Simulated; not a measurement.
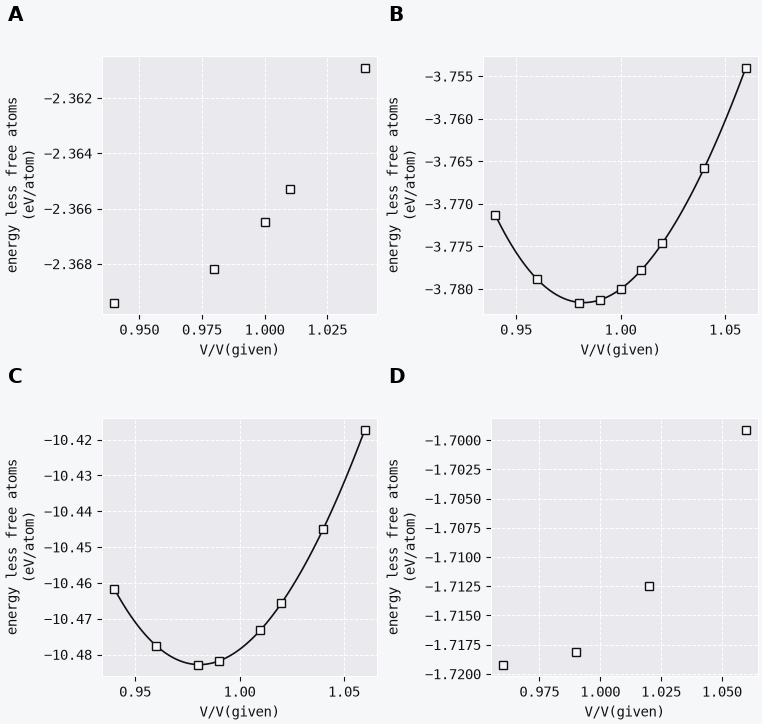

Each panel shows the energy less free atoms against V/V(given) for one of these solids: Mg, P6_3/mmc (No. 194), 23.2 Å³/atom; MgPd, Pm-3m (No. 221), 15.8 Å³/atom; RbH, Fm-3m (No. 225), 27.5 Å³/atom; Ta, Im-3m (No. 229), 18.0 Å³/atom.

Computed with an electronic-structure code: periodic Kohn-Sham DFT of a crystal at fixed atoms, scaled to the stated factor times the given cell; pressure positive in compression, energy less spherical unpolarised free atoms. Level: PBEsol.

**Which panel belongs to which solid?**

A is RbH (energy less free atoms from −2.3694 eV/atom to −2.3609 eV/atom); B is MgPd (energy less free atoms from −3.7816 eV/atom to −3.7540 eV/atom, V0 15.5 Å³/atom, B0 106 GPa); C is Ta (energy less free atoms from −10.4828 eV/atom to −10.4172 eV/atom, V0 17.67 Å³/atom, B0 207 GPa); D is Mg (energy less free atoms from −1.7192 eV/atom to −1.6991 eV/atom).

For Mg, limits of the calculation: the atomic fractions, and in a volume scan the shape, are frozen while scaling, which makes layered, chain and framework solids too stiff.

For Ta, limits of the calculation: no spin-orbit coupling on heavy atoms.

Timing: 25 timed runs behind this took 3.2 to 25 s of wall time each (median 11 s), on one thread of Arm Neoverse V1 or Arm Neoverse V2. Launch command: `dft run input.yaml --threads 1 --pin off --max-ram 3072MiB --backend cpu --events-out ev --progress --plain --runs-dir out`. The hosts were shared with other jobs. The program was a development build.
